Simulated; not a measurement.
## Electronic structure of WO$_{3}$ in real space

```
W O
1.0
     3.52259   -6.24727    0.00000
     0.00000    0.00000    3.89900
    -7.29800   -0.14596    0.00000
W O
3 9
Cartesian
  1.7613 -3.1236 0.0000
  -1.8877 -3.1966 0.0000
  -3.6490 -0.0730 0.0000
  -1.4278 -5.0069 0.0000
  -5.0040 -1.4394 0.0000
  -0.0536 -2.6798 0.0000
  -2.3476 -1.3863 0.0000
  1.2286 -4.9538 0.0000
  -3.7218 -3.7134 0.0000
  1.7613 -3.1236 1.9495
  -1.8877 -3.1966 1.9495
  -3.6490 -0.0730 1.9495
```

Space group P2/m; not relaxed (largest force 1.0 eV/Å); computed pressure about 4 GPa in this cell.

Level of theory: Kohn-Sham DFT of a periodic cell, PBE, built-in PAW.

Core electrons are frozen (PAW), and the valence fields are smoothed inside the atomic spheres.

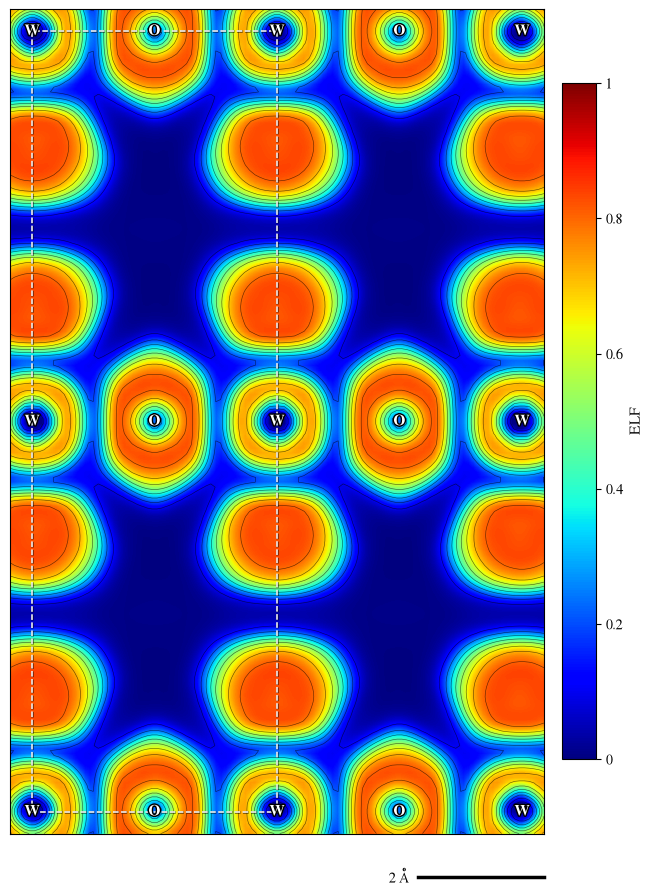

Figure 1. Electron localisation function on the (101) plane of the conventional cell.

> What does the map show?

Atoms in the plane: W and O. Atoms just off the plane (O, 0.5 Å away) can leave unmarked features too. W–O (1.95 Å): the ELF peaks at about 0.80 in the valence shell of O, 0.6 Å from its nucleus, and drops to about 0.20 between the two atoms. The features right at W lie inside the PAW spheres, where the map follows smoothed inner orbitals and isn't to be read closely.

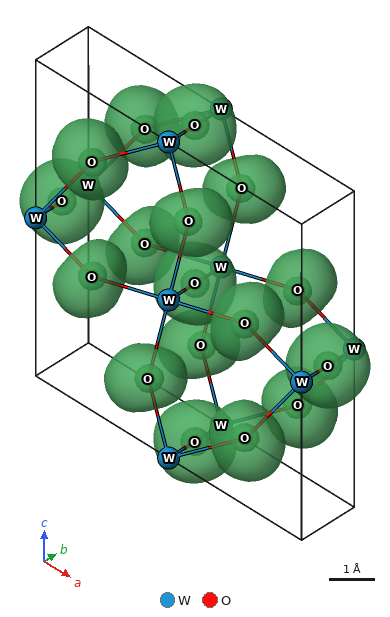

Figure 2. Isosurface of the ELF at 0.65 (green), seen slightly off an axis. Only the valence region is drawn (cores and ρ < 0.01 e/Å³ removed). Sticks mark near contacts.

> Identify the bonds, lone pairs and shells in this picture.

The ELF exceeds this value in nine regions wrapped around O (the valence shell of each), counted in one cell of 12 atoms. Any copies at cell faces, edges or corners count once.


W–O (1.85 Å): the ELF peaks at about 0.80 in the valence shell of O, 0.5 Å from its nucleus, and drops to about 0.25 between the two atoms. W–O (1.91 Å): the ELF peaks at about 0.80 in the valence shell of O, 0.5 Å from its nucleus, and drops to about 0.25 between the two atoms.

> Metal or insulator at this level of theory?

It is gapped, with a Kohn–Sham gap of 0.59 eV at the computed k-points (the band edges may lie off the mesh, which would make the gap smaller).

The PBE single point behind this (12 atoms in its input) needed 5.8 s (wall time) on 4 threads of Arm Neoverse V1, with a peak memory of 0.6 GiB. Launch command: `dft run input.yaml --threads 4 --pin off --max-ram 11264MiB --backend cpu --events-out ev --progress --plain --runs-dir out`. The host was shared, so the time is rough. The program was a development build.
